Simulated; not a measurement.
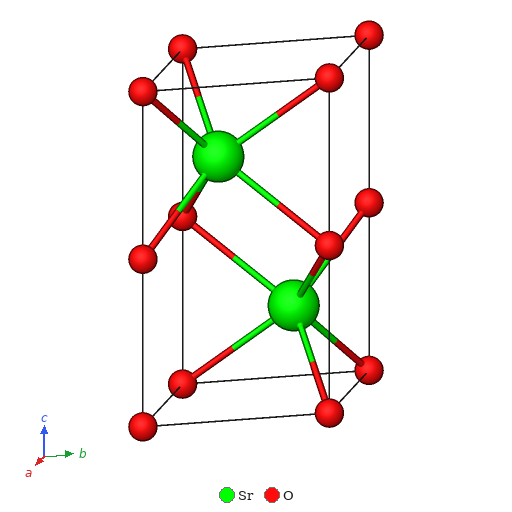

System: SrO, space group P6_3/mmc (No. 194). The picture shows the cell.

Structure:
```
CELL_PARAMETERS angstrom
3.55329 0.00000 0.00000
-1.77664 3.07724 0.00000
0.00000 0.00000 6.21730
ATOMIC_POSITIONS crystal
Sr 0.66667 0.33333 0.75000
Sr 0.33333 0.66667 0.25000
O 0.00000 0.00000 0.50000
O 0.00000 0.00000 0.00000
```

Calculation: Born effective charges by linear response at the zone centre, in units of the proton charge, Cartesian axes of the given cell; all-electron DFT with PAW datasets made for the crystal, no spin polarisation. Level: PBE.

- k mesh: 9×9×5
- occupations: fixed
- potentials: all electron PAW datasets made for the crystal
- wave cutoff: 340 eV
- density cutoff: 1360 eV

What does the calculation give for the mean Born effective charge of each atom? The cases: Sr 1; Sr 2; O 1; O 2.

All are equal in size, 2.35 e, and the charges add up to 0.00 e. Sr 1, Sr 2, O 1 and O 2 are equally anisotropic; for Sr 1: its diagonal components run from 2.24 to 2.58 e.

| atom | mean Born effective charge (e) | Born charge xx (e) | Born charge zz (e) |
| --- | --- | --- | --- |
| Sr 1 | 2.35 | 2.243 | 2.575 |
| Sr 2 | 2.35 | 2.243 | 2.575 |
| O 1 | −2.35 | −2.243 | −2.575 |
| O 2 | −2.35 | −2.243 | −2.575 |

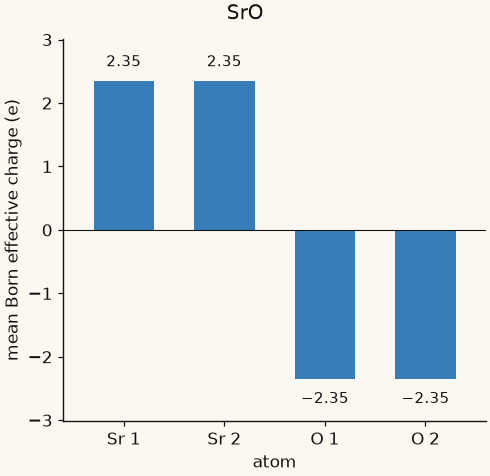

The run behind this (4 atoms in its input) needed 4.2 min of wall time on 2 threads of Intel Xeon at 2.5 GHz (Skylake/Cascade Lake), with a peak memory of 1.3 GiB. Launch command: `dft run input.yaml --threads 2 --pin off --max-ram 6144MiB --backend cpu --events-out ev --progress --plain --runs-dir out`. The host was shared, so the time is rough. The program was a development build.
